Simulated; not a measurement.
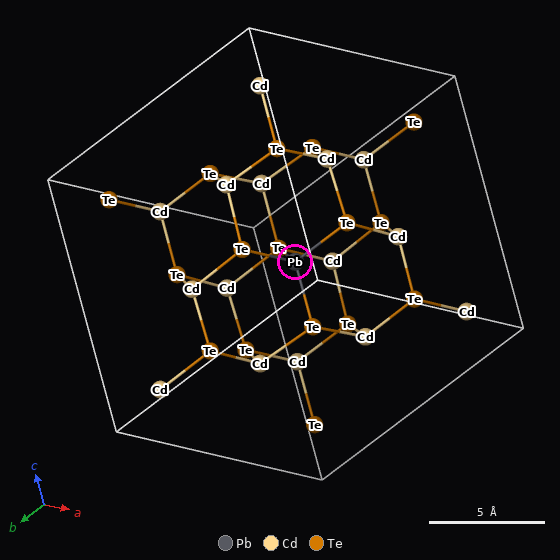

The image is a ball-and-stick drawing of a crystal, viewed from a general direction. Atoms at the boundary of the supercell (the box) are drawn once for each face, edge or corner they touch. The host is CdTe, in a cell of 32 sites, and the cell carries a charge of +2. A ring marks the defect's site.

Describe the defect.

Lead on a cadmium site (a substitutional impurity). It is bonded to four Te in a tetrahedral arrangement at about 3.0 Å.

The atoms were relaxed in the host's cell with the program, DFT PBE, scalar-relativistic, plane waves, PAW.

The PBE relaxation behind this (32 atoms in its input) took 4.1 min of wall time on 4 threads of Intel Xeon at 2.5 GHz (Skylake/Cascade Lake), with a peak memory of 3.8 GiB. The machine was shared, and the program was a development build.
